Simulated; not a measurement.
Structure data:

```
Ca C
1.0
     3.86860    0.00000    0.00000
     0.00000    3.86860    0.00000
     0.00000    0.00000    6.56433
Ca C
2 4
Direct
  0.00000 0.00000 0.00000
  0.50000 0.50000 0.50000
  0.50000 0.50000 0.09789
  0.00000 0.00000 0.40211
  0.00000 0.00000 0.59789
  0.50000 0.50000 0.90211
```

**Before looking at a picture, describe the arrangement of atoms.**

The formula is CaC₂. The structure has I4/mmm (No. 139) symmetry and a body-centred tetragonal lattice. The cell has 6 atoms, namely 2 Ca, 4 C. Every Ca atom has ten C at 2.64 to 2.81 Å as neighbours. The C atoms are each bonded to five Ca and one C (2.64 to 2.81 Å to Ca, 1.29 Å to C). The bonds build a three-dimensional framework.

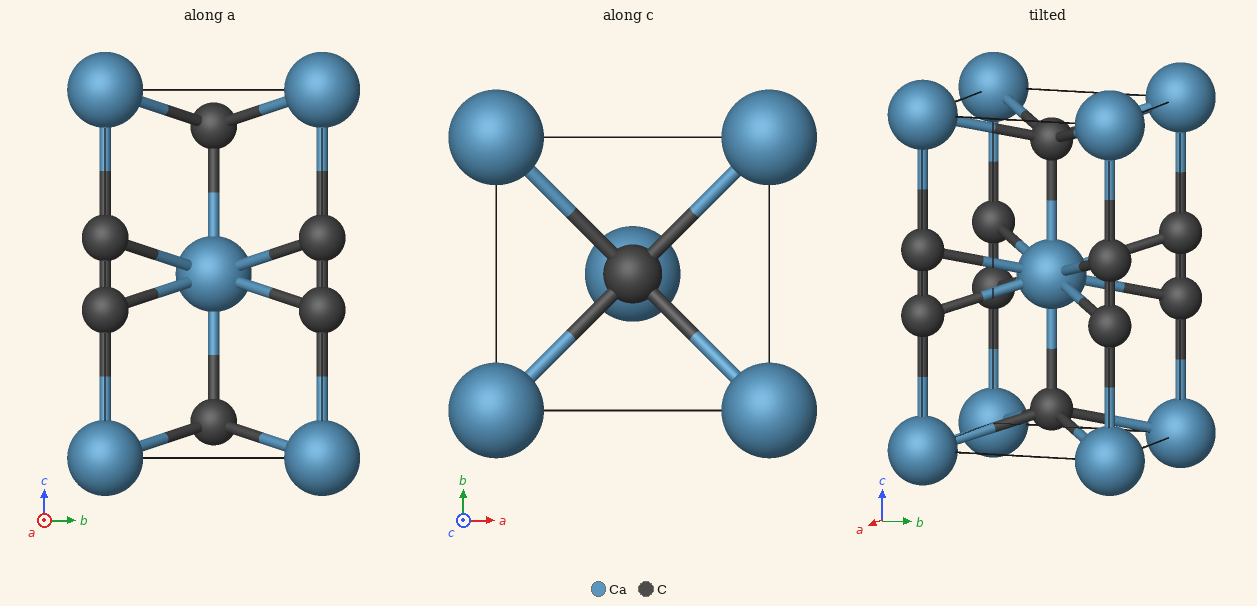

The crystal in a ball-and-stick representation, seen along the a axis, along the c axis and slightly off an axis. The edges of the conventional unit cell are marked. Colours: calcium blue, carbon dark grey.

Its origin is a structure listed in the Materials Project. The cell was then strained or its atoms displaced on purpose. It was run through an electronic-structure code as a DFT input.

At this level of theory the cell isn't at rest (stretched, at -9 GPa and force components up to 2.0 eV/Å), so its distances can differ from those at equilibrium, the more so the softer the solid.

Cost: the LDA single point behind this (3 atoms in its input) needed 3.3 s of wall time on one thread (processor not recorded). The program was a development build.
